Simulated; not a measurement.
# Nudged elastic band, with input and output: NaAl16N16 (charge +1) (part 3 of 3)

The same run, continued: NaAl16N16 (defect cell, 33 atoms in the cell, total charge +1); DFT PBE, scalar-relativistic, plane waves, PAW, no spin polarisation; cutoff 420 eV, 2×2×2 k-mesh, Gaussian smearing of 0.02 eV. The structure derives from a Materials Project entry. It belongs to a series of runs on one base structure; here: climbing-image band for the jump of Na by 3.11 A.

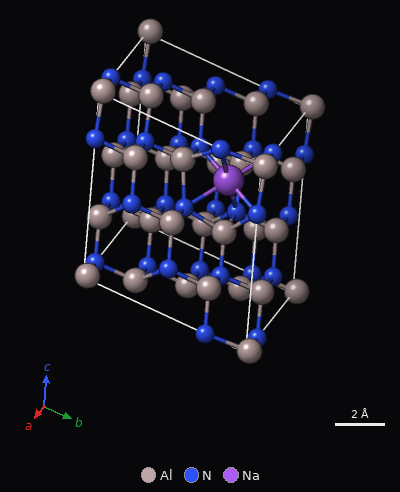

**Figure 1.** The input geometry (ball-and-stick view of the cell of the calculation, seen slightly off an axis). An atom can appear more than once, as a periodic image.

**Output, continued**
```
  k-point 2: bands = ["-43.5001", "-15.7169", "-15.7167", "-15.3822", "-7.4902", "-6.6443", "-6.5298", "-6.4079", "-6.3497", "-6.0576", "-5.8450", "-5.7797", "-5.7664", "-5.5702", "-5.5004", "-5.4086", "-5.2528", "-5.1437", "-4.9491", "-4.8980", "1.7846", "1.8690", "1.8711", "2.0410", "2.5568", "2.5896", "2.6861", "2.7487", "2.8137", "2.8475", "3.0273", "3.4750", "3.5560", "3.5683", "3.6316", "3.7500", "3.8494", "3.9913", "3.9959", "4.7225", "4.7372", "4.8534", "4.8884", "5.3646", "5.4020", "5.5465", "5.5542", "5.5963", "5.6200", "5.6491", "5.6859", "5.7341", "5.7365", "5.8040", "5.8710", "5.9000", "5.9713", "6.0350", "6.4015", "6.4502", "6.5143", "6.5646", "6.6033", "6.6604", "6.6646", "6.7705", "6.8143", "6.9198", "11.1939", "11.4994", "11.7117", "12.1874", "13.2925", "13.3024", "13.4386", "13.4446", "13.5992", "13.6296", "13.8257", "14.0349", "14.5697", "14.5773", "14.7306", "14.8561", "15.3475", "15.4186", "15.6844", "15.8293", "15.9661", "16.2652", "16.4415", "16.8317", "16.8944", "16.9878", "17.0366", "17.2257", "17.2353", "17.3095", "17.5929", "17.6008", "17.7727"]
  k-point 3: bands = ["-43.5001", "-15.7169", "-15.7167", "-15.3822", "-7.4902", "-6.6444", "-6.5300", "-6.4078", "-6.3494", "-6.0578", "-5.8452", "-5.7800", "-5.7662", "-5.5700", "-5.5007", "-5.4083", "-5.2528", "-5.1434", "-4.9498", "-4.8977", "1.7846", "1.8689", "1.8713", "2.0411", "2.5566", "2.5898", "2.6863", "2.7468", "2.8140", "2.8485", "3.0277", "3.4749", "3.5558", "3.5680", "3.6320", "3.7504", "3.8495", "3.9915", "3.9953", "4.7219", "4.7371", "4.8539", "4.8887", "5.3644", "5.4019", "5.5463", "5.5537", "5.5959", "5.6202", "5.6490", "5.6867", "5.7335", "5.7362", "5.8049", "5.8712", "5.9005", "5.9711", "6.0350", "6.4018", "6.4500", "6.5145", "6.5644", "6.6031", "6.6599", "6.6643", "6.7717", "6.8153", "6.9183", "11.1941", "11.4992", "11.7119", "12.1873", "13.2930", "13.3027", "13.4393", "13.4433", "13.6004", "13.6277", "13.8243", "14.0355", "14.5680", "14.5789", "14.7308", "14.8561", "15.3497", "15.4179", "15.6841", "15.8294", "15.9664", "16.2647", "16.4418", "16.8310", "16.8944", "16.9881", "17.0340", "17.2273", "17.2364", "17.3095", "17.5944", "17.6010", "17.7730"]
this run last wrote the band of iteration 14 to [file]
--- NEB band (7 images, 14 band iterations, 506 SCF iterations) ---
  forward barrier  = 1.464427 eV
  backward barrier = 1.464427 eV
  lagrangian_above_aufbau_ev (what the smearing adds, to first order; not taken off the barriers): saddle image +0.000000 eV, end points +0.000000 and +0.000000 eV
  climbing image's point = of an order that was not read
  energies are F+E_penalty+E_count in eV, relative to image 0
  image     s (Å)  Δ vs image 0  max|band force component| (eV/Å)
      0    0.0000      0.000000                                 —
      1    0.5417      0.728906                          2.392e-2
  *   2    1.0834      1.464427                          9.501e-3
      3    1.8488      0.226941                          1.351e-2
      4    2.6145      0.860185                          1.144e-2
      5    3.3803      1.182120                          5.338e-3
      6    4.1462     -0.000000                                 —
  climbing-image geometry (image 2):
  cell:  # Å, volume = 341.4740 Å³
    - [4.4031742003, -4.4031742003, -4.4031742003]
    - [-4.4031742003, -4.4031742003, 4.4031742003]
    - [-4.4031742003, 4.4031742003, -4.4031742003]
  atoms:
    - { symbol: Al, position: [0.2524082286125881, 0.25399088711243706, 0.5077078142235039] }
    - { symbol: Al, position: [0.25240823173469495, 0.5077080858615906, 0.25399026555960164] }
    - { symbol: Al, position: [0.25374832450309914, 0.7525771555427699, 0.007676364020090615] }
    - { symbol: Al, position: [0.00562518351859187, 0.2593687463836296, 0.7525386438626349] }
    - { symbol: Al, position: [0.25374826498962566, 0.007676859848684686, 0.7525765561722706] }
    - { symbol: Al, position: [-0.0012743158467514218, 0.4974430287516197, 0.49744252578119247] }
    - { symbol: Al, position: [0.005625206437305713, 0.7525391304294158, 0.25936836185020407] }
    - { symbol: Al, position: [0.7509066626172867, 0.25107433547095503, 0.006321802790007214] }
    - { symbol: Al, position: [1.0203816248743534, 1.0428788447560544, 1.0428800741366118] }
    - { symbol: Al, position: [0.7299466345107473, 0.46194727015768994, 0.7524140663763992] }
    - { symbol: Al, position: [0.7299478294853702, 0.7524166432173607, 0.461947760295939] }
    - { symbol: Al, position: [0.4986912986791633, 0.24567015522394622, 0.2456695904628695] }
    - { symbol: Al, position: [0.7509065102606022, 0.006322417650690526, 0.25107377892598737] }
    - { symbol: Al, position: [0.49716660577497757, 0.4988108440073468, -0.0027704414703977344] }
    - { symbol: Al, position: [0.4964702482552565, 0.7525646448528437, 0.752564081643179] }
    - { symbol: Al, position: [0.497166524730602, -0.0027700791799286028, 0.49881026380647286] }
    - { symbol: N, position: [0.0018010217510947696, 0.2522601366805185, 0.5003938515652836] }
    - { symbol: N, position: [0.0018010435563476368, 0.5003944790718089, 0.2522596145618539] }
    - { symbol: N, position: [0.009789409488413559, 0.7527339269769333, 0.020575250469292983] }
    - { symbol: N, position: [0.7491961220830923, 0.23466556486654921, 0.7525458183625056] }
    - { symbol: N, position: [0.009788698468962742, 0.02057494121585207, 0.7527317179145474] }
    - { symbol: N, position: [0.7418155761774298, 0.48444292393626387, 0.4844428414398606] }
    - { symbol: N, position: [0.7491960868979216, 0.752546364590856, 0.23466491711669016] }
    - { symbol: N, position: [0.5020083225916722, 0.25285328065213486, 0.0006330550407539354] }
    - { symbol: N, position: [0.7514072113606102, 0.002144897131386214, 0.0021443630576506445] }
    - { symbol: N, position: [0.501923102617977, 0.5029644046068893, 0.7524647639514195] }
    - { symbol: N, position: [0.501923125572524, 0.7524652274983229, 0.5029638084639374] }
    - { symbol: N, position: [0.26694234479716095, 0.27028583002235546, 0.2702853540252126] }
    - { symbol: N, position: [0.5020083237771962, 0.00063356858456462, 0.2528527789108871] }
    - { symbol: N, position: [0.2539420194712308, 0.5044973525636316, 0.004695337197733532] }
    - { symbol: N, position: [0.24526093004800048, 0.7525564471788945, 0.7525559309718444] }
    - { symbol: N, position: [0.2539421922866856, 0.0046959645673801675, 0.5044968825490719] }
    - { symbol: Na, position: [0.8800306160828351, 0.7523932993018863, 0.7523927155648895] }
```

**The last band as extended XYZ (Å, eV, eV/Å)**
```
33
Lattice="4.4032 -4.4032 -4.4032 -4.4032 -4.4032 4.4032 -4.4032 4.4032 -4.4032" Properties=species:S:1:pos:R:3:forces:R:3 image=0 energy=-16277.26456
Al   -2.2251    0.0048   -2.2251    0.0003  -0.0002   0.0003
Al   -2.2251   -2.2251    0.0048    0.0003   0.0003  -0.0001
Al   -2.2251   -4.3796    2.1968    0.0003  -0.0003   0.0004
Al   -4.3796    2.1968   -2.2251   -0.0002   0.0001   0.0003
Al   -2.2251    2.1968   -4.3796    0.0003   0.0004  -0.0003
Al   -4.3984    0.0235    0.0235   -0.0004  -0.0003  -0.0003
Al   -4.3796   -2.2251    2.1968   -0.0002   0.0002   0.0003
Al    2.1968   -4.3796   -2.2251    0.0001  -0.0003   0.0003
Al   -4.5383   -4.5383   -4.5383    0.0003   0.0003   0.0007
Al   -2.0665   -2.0665   -4.5383   -0.0003  -0.0002   0.0006
Al   -2.0664   -4.5383   -2.0665   -0.0008   0.0008  -0.0005
Al    0.0048   -2.2251   -2.2251   -0.0001   0.0002   0.0003
Al    2.1968   -2.2251   -4.3796    0.0003   0.0003  -0.0003
Al    0.0235   -4.3984    0.0235   -0.0003  -0.0003  -0.0003
Al   -4.5383   -2.0664   -2.0664    0.0008  -0.0009  -0.0006
Al    0.0235    0.0235   -4.3984   -0.0003  -0.0003  -0.0001
N    -3.3024    1.1008   -1.1008    0.0000   0.0000   0.0000
N    -3.3024   -1.1008    1.1008    0.0000   0.0000   0.0000
N    -3.3024   -3.3024    3.3058    0.0000   0.0000  -0.0007
N    -1.0298   -1.0298   -5.5750    0.0011   0.0011  -0.0012
N    -3.3024    3.3058   -3.3024    0.0001  -0.0005   0.0001
N    -1.1042   -3.3024   -3.3024    0.0006  -0.0001   0.0001
N    -1.0297   -5.5750   -1.0297    0.0012  -0.0012   0.0011
N     1.1008   -3.3024   -1.1008    0.0000   0.0000   0.0000
N     3.3058   -3.3024   -3.3024   -0.0005   0.0001   0.0001
N    -3.3024   -1.1042   -3.3024   -0.0001   0.0006   0.0001
N    -3.3024   -3.3024   -1.1042    0.0000   0.0000   0.0004
N    -1.1718   -1.1718   -1.1718   -0.0011  -0.0011  -0.0012
N     1.1008   -1.1008   -3.3024    0.0000   0.0000  -0.0001
N    -1.1008   -3.3024    1.1008    0.0000   0.0000  -0.0001
N    -5.5750   -1.0297   -1.0297   -0.0012   0.0012   0.0011
N    -1.1008    1.1008   -3.3024    0.0000   0.0000   0.0000
Na   -3.3024   -3.3024   -3.3023    0.0000   0.0000  -0.0004
33
Lattice="4.4032 -4.4032 -4.4032 -4.4032 -4.4032 4.4032 -4.4032 4.4032 -4.4032" Properties=species:S:1:pos:R:3:forces:R:3 image=3 energy=-16277.03762
Al   -2.2376   -0.0043   -2.2196    0.0135   0.0038   0.0759
Al   -2.2376   -2.2196   -0.0043    0.0135   0.0759   0.0038
Al   -2.2454   -4.4035    2.0964    0.0322   0.0628  -0.1980
Al   -4.4525    2.1528   -2.1966   -0.0322   0.0639   0.0752
Al   -2.2454    2.0964   -4.4035    0.0322  -0.1980   0.0628
Al   -4.3137    0.0071    0.0071    0.0711   0.0128   0.0128
Al   -4.4525   -2.1967    2.1528   -0.0322   0.0752   0.0639
Al    2.1713   -4.4039   -2.2208   -0.0063  -0.0077   0.0683
Al   -4.6177   -4.4356   -4.4356    0.0808   0.1941   0.1941
Al   -2.2048   -1.9972   -4.4283   -0.1509  -0.1962   0.1452
Al   -2.2048   -4.4283   -1.9972   -0.1509   0.1452  -0.1962
Al    0.0213   -2.1806   -2.1806   -0.0704   0.0280   0.0280
Al    2.1713   -2.2208   -4.4039   -0.0062   0.0683  -0.0077
Al   -0.0223   -4.4092    0.0009   -0.0315   0.0089  -0.0130
Al   -4.4417   -2.2064   -2.2064    0.0533  -0.0146  -0.0146
Al   -0.0223    0.0009   -4.4092   -0.0315  -0.0130   0.0089
N    -3.3065    1.0936   -1.1162    0.0062   0.0475   0.0197
N    -3.3065   -1.1162    1.0937    0.0062   0.0197   0.0475
N    -3.3851   -3.2624    3.2272   -0.0305   0.0797   0.1224
N    -1.0951   -1.0616   -5.5485   -0.1043  -0.0569   0.1232
N    -3.3851    3.2272   -3.2624   -0.0305   0.1225   0.0797
N    -1.0397   -3.2424   -3.2424   -0.1557  -0.0112  -0.0112
N    -1.0951   -5.5485   -1.0616   -0.1043   0.1232  -0.0569
N     1.0760   -3.3363   -1.1091   -0.0381   0.0205   0.0071
N     3.2540   -3.3010   -3.3010   -0.0936   0.0817   0.0817
N    -3.3491   -1.0863   -3.2935   -0.0219   0.0785   0.0417
N    -3.3491   -3.2935   -1.0863   -0.0219   0.0417   0.0785
N    -1.1765   -1.1385   -1.1385    0.0829   0.1115   0.1115
N     1.0760   -1.1091   -3.3363   -0.0381   0.0071   0.0205
N    -1.1321   -3.3173    1.0710    0.0411   0.0892  -0.0238
N    -5.5416   -1.0991   -1.0991    0.1135  -0.0539  -0.0539
N    -1.1321    1.0710   -3.3173    0.0411  -0.0238   0.0892
Na   -2.3213   -4.2751   -4.2751    0.5633  -0.9861  -0.9861
33
Lattice="4.4032 -4.4032 -4.4032 -4.4032 -4.4032 4.4032 -4.4032 4.4032 -4.4032" Properties=species:S:1:pos:R:3:forces:R:3 image=6 energy=-16277.26456
Al   -2.2064   -0.0235   -2.1781    0.0004   0.0003  -0.0003
Al   -2.2064   -2.1781   -0.0235    0.0003  -0.0002   0.0002
Al   -2.0665   -4.2680    2.0664   -0.0005  -0.0008   0.0008
Al   -4.3796    2.2251   -2.1968   -0.0003  -0.0003  -0.0003
Al   -2.0664    2.0664   -4.2680   -0.0006   0.0009  -0.0008
Al   -4.3984   -0.0235   -0.0235   -0.0001   0.0003   0.0003
Al   -4.3796   -2.1968    2.2251   -0.0003  -0.0004  -0.0003
Al    2.1781   -4.4079   -2.1781    0.0003   0.0002  -0.0003
Al   -4.5383   -4.2681   -4.2681    0.0007  -0.0003  -0.0003
Al   -2.2251   -2.1968   -4.4267    0.0003  -0.0001   0.0002
Al   -2.2251   -4.4267   -2.1968    0.0003   0.0003  -0.0001
Al   -0.1351   -2.3367   -2.3367    0.0006   0.0002   0.0003
Al    2.1781   -2.1781   -4.4079    0.0003  -0.0002   0.0001
Al    0.0235   -4.4080   -0.0235   -0.0003   0.0003   0.0003
Al   -4.3984   -2.1781   -2.1781   -0.0001  -0.0003  -0.0003
Al    0.0235   -0.0235   -4.4080   -0.0003   0.0003   0.0004
N    -3.3024    1.1008   -1.1008   -0.0001   0.0000   0.0000
N    -3.3024   -1.1008    1.1008    0.0000   0.0000   0.0000
N    -3.3024   -3.3058    3.3024    0.0001   0.0005  -0.0001
N    -1.1008   -1.1008   -5.5040    0.0000   0.0000   0.0000
N    -3.3024    3.3024   -3.3058    0.0001  -0.0001   0.0005
N    -1.1718   -3.3734   -3.3734   -0.0012  -0.0011  -0.0011
N    -1.1008   -5.5040   -1.1008    0.0000   0.0000   0.0000
N     1.1008   -3.2990   -1.1008    0.0001  -0.0006   0.0001
N     3.2314   -3.2313   -3.2313   -0.0012   0.0011   0.0011
N    -3.3024   -1.1008   -3.3024   -0.0001   0.0000   0.0000
N    -3.3024   -3.3024   -1.1008    0.0000   0.0000   0.0000
N    -1.0974   -1.1008   -1.1008   -0.0007   0.0000   0.0000
N     1.1008   -1.1008   -3.2990    0.0001   0.0001  -0.0006
N    -1.0297   -3.2313    1.0297    0.0011   0.0012  -0.0012
N    -5.5073   -1.1008   -1.1008    0.0004   0.0000   0.0000
N    -1.0297    1.0297   -3.2313    0.0011  -0.0012   0.0012
Na   -3.3023   -5.5040   -5.5040   -0.0004   0.0000   0.0000
```

**Results in brief**

```tsv
quantity	value
outcome	converged
highest image above the start	1.464 eV
highest image above the end	1.464 eV
electrons treated	136
wall time	3.5 min (CPU time 9.5 min)
peak memory	1.8 GiB
```

**Notes**

The cell is charged and computed with a neutralising background, so its energy and pressure depend on the cell and aren't those of a real crystal. The order of the saddle point was not checked.
